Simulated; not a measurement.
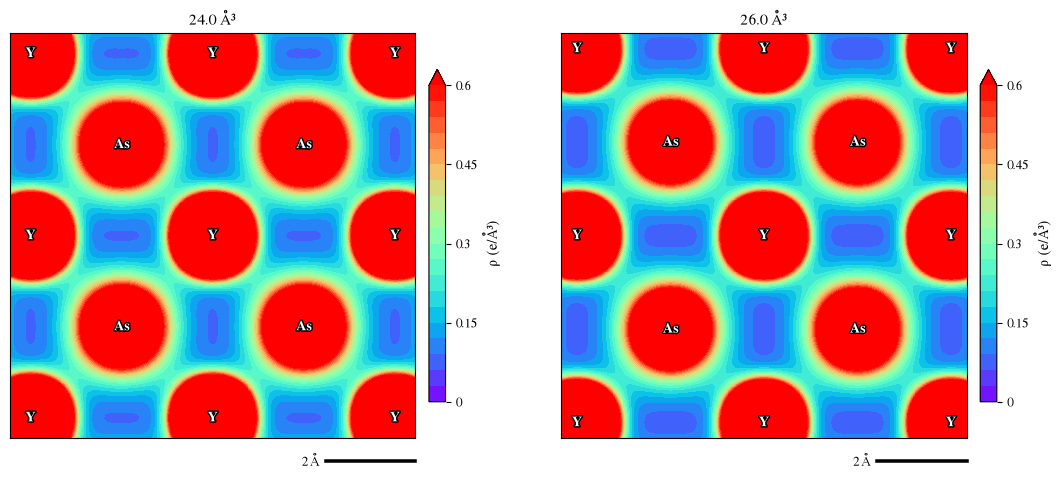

YAs. The valence electron density of cells scaled evenly to different volumes (given per atom above each panel), on the (110) plane of each (indices in the axes of the cell below), at one length scale and on one colour scale.

Method: Kohn-Sham DFT of a periodic cell, PBE, built-in PAW.

Core electrons are frozen (PAW), and the valence fields are smoothed inside the atomic spheres.

The largest cell:

```yaml
crystal:
  lattice:
    - [0.00000, 2.96198, 2.96198]
    - [2.96198, 0.00000, 2.96198]
    - [2.96198, 2.96198, 0.00000]
  atoms:
    - { symbol: Y, position: [0.50000, 0.50000, 0.50000] }
    - { symbol: As, position: [0.00000, 0.00000, 0.00000] }
```

| volume (Å³/atom) | Y–As contact in the plane (Å) | ρ at its midpoint (e/Å³) | pressure (GPa) | 
| --- | --- | --- | --- |
| 24.03 | 2.886 | 0.251 | 2.2 | 
| 25.50 | 2.943 | ? | ? | 
| 25.99 | 2.962 | 0.226 | −3.5 | 

What values belong in the row with question marks?

Over the known rows ln ρ falls by 1.38 per Å of Y–As distance (the line through the two), which gives 0.232 e/Å³ at 2.943 Å; the calculation gives 0.232 e/Å³. For the pressure, a straight line in volume between the neighbouring rows gives −2.1 GPa; the calculation gives −2.3.

Run times: 3 timed runs behind this (PBE single point; inputs of 2 atoms) took 0.85 to 0.88 s of wall time each, on 2 threads of Arm Neoverse V2. Launch command: `dft run input.yaml --threads 2 --pin off --max-ram 5120MiB --backend cpu --events-out ev --progress --plain --runs-dir out`. The hosts were shared with other jobs. The program was a development build.
